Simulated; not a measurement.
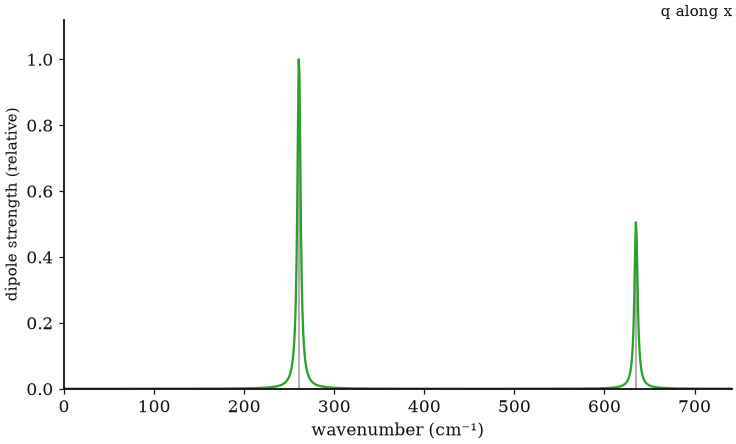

The figure shows the polar optical modes, transverse and longitudinal, approaching the zone centre along x for HfO₂, space group Fm-3m (No. 225). Lines are broadened by Lorentzians of 4.2 cm⁻¹ full width; the spectrum is scaled to its strongest line.

Structure:
```xyz
3
Lattice="0.0000 2.5113 2.5113 2.5113 0.0000 2.5113 2.5113 2.5113 0.0000" Properties=species:S:1:pos:R:3 pbc="T T T"
Hf    0.0000    0.0000    0.0000
O     1.2557    1.2557    1.2557
O     3.7670    3.7670    3.7670
```

Method: optical phonons of an insulator on the approach to the zone centre along x, y and z with the field of polar modes, imaginary frequencies are negative; plane waves with PAW datasets. Level: PBE, no spin polarisation.

- wave cutoff: 420 eV
- k mesh: 8×8×8
- occupations: fixed
- pressure: 12 GPa

> Which of the stronger lines are transverse and which longitudinal?

The transverse (TO, twofold) lines lie at 260.8 and the longitudinal (LO) ones at 635.0 cm⁻¹, the same along x, y and z by the cubic symmetry.

The computed values:

```json
{"at": "x", "frequency (cm⁻¹)": "260.8", "degeneracy": "2", "dipole strength ((D/Å)²/amu)": "52.6"}
{"at": "x", "frequency (cm⁻¹)": "601.4", "degeneracy": "3", "dipole strength ((D/Å)²/amu)": "0"}
{"at": "x", "frequency (cm⁻¹)": "635.0", "degeneracy": "1", "dipole strength ((D/Å)²/amu)": "26.3"}
```

Run time: the PBE phonon run behind this took 48 s of wall time on one thread of Arm Neoverse V1, with a peak memory of 0.57 GiB. The command was `dft run input.yaml --threads 1 --pin off --max-ram 3072MiB --backend cpu --events-out ev --progress --plain --runs-dir out`. The host was shared, so the time is rough. The program was a development build.
